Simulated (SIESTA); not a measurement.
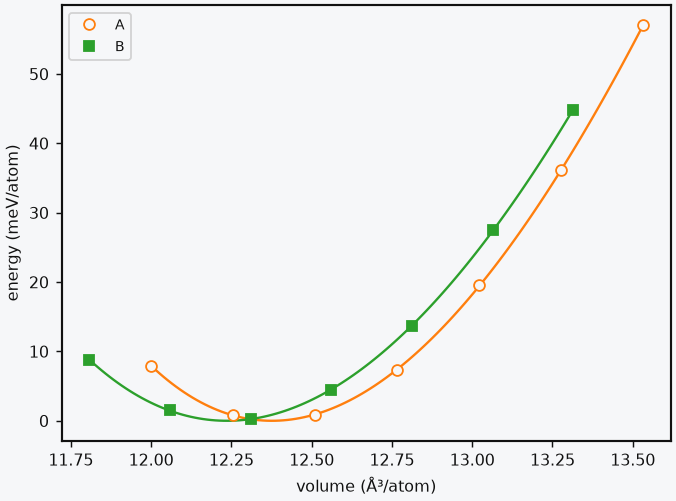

The figure compares two calculations of the energy against volume, each curve from its own zero. The first is for Cu₃Pt, space group Pm-3m (No. 221).

The cell holds 4 atoms.

Calculation (SIESTA 5.4.2): DFT in numerical atomic orbitals with pseudopotentials, no spin polarisation; energies at scaled volumes of the given cell, shape and fractions fixed, counted from the fit's minimum, third-order Birch-Murnaghan fit. Level: PBEsol.

| setting | value |
| --- | --- |
| k mesh | 7×7×7 |
| occupations | Fermi–Dirac |
| smearing width | 0.05 eV |
| potentials | PseudoDojo 0.4 standard, converted to PSML, two zetas on semicore shells |
| program settings | basis DZP, mesh cutoff 800 Ry |

In the second, Pt is replaced by Pd on all its sites, which gives Cu₃Pd in the same structure.

Q: Which of A and B is the second calculation, and what did the change do?

A: B. The equilibrium volume falls from 12.38 to 12.24 Å³/atom (−1.1 %) and the bulk modulus falls from 207 to 176 GPa (−15 %).

For Cu₃Pt, limits of the calculation: mulliken charges of long orbitals; short basis over semicore shells; spin-orbit coupling left out, heavy elements.

For Cu₃Pd, limits of the calculation: mulliken charges of long orbitals; short basis over semicore shells.

V0 and the bulk modulus come from third-order Birch–Murnaghan fits.

Of two timed runs behind this (PBEsol equation of state; inputs of 4 atoms), the shorter took 8.6 min of wall time and the longer 13 min, on one thread of Arm Neoverse V1 or Arm Neoverse V2. The hosts were shared with other jobs.
